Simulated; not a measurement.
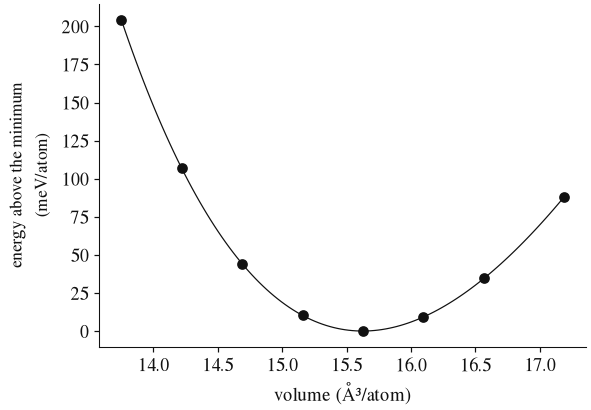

Computed with an electronic-structure code: third-order Birch-Murnaghan fit to density functional energies at scaled volumes of the given relaxed cell, shape and atoms relaxed at each volume (as far as symmetry leaves them free); energies count from the fitted minimum; plane waves with PAW datasets, Γ-centred k mesh. Level: r2SCAN, no spin polarisation.

| setting | value |
| --- | --- |
| wave cutoff | 500 eV |
| k mesh | 10×10×10 |
| occupations | Gaussian |
| smearing width | 0.1 eV |

Cell as given: a = 3.969 Å, b = 3.969 Å, c = 3.969 Å, α = 90.00°, β = 90.00°, γ = 90.00°; 4 atoms.

Energy above the minimum against volume for AgPt₃, space group Pm-3m (No. 221).

A third-order Birch–Murnaghan fit gives V0 = 15.62 Å³/atom, B0 = 221 GPa and B′ = 5.5. The energy above the minimum is 204.3 meV/atom at volume 13.752 Å³/atom and 88.2 meV/atom at 17.190 Å³/atom; the lowest computed point is at volume 15.628 Å³/atom (0.0 meV/atom). The solid is metallic at every point.

Wall times with 4 atoms in the input, where recorded: r2SCAN single point (7 runs), 18 to 24 s each; r2SCAN cell relaxation, 82 s. They ran on one thread of Arm Neoverse V1. The times give a sense of scale, and aren't a controlled comparison. The hosts were shared, and the program was a development build.
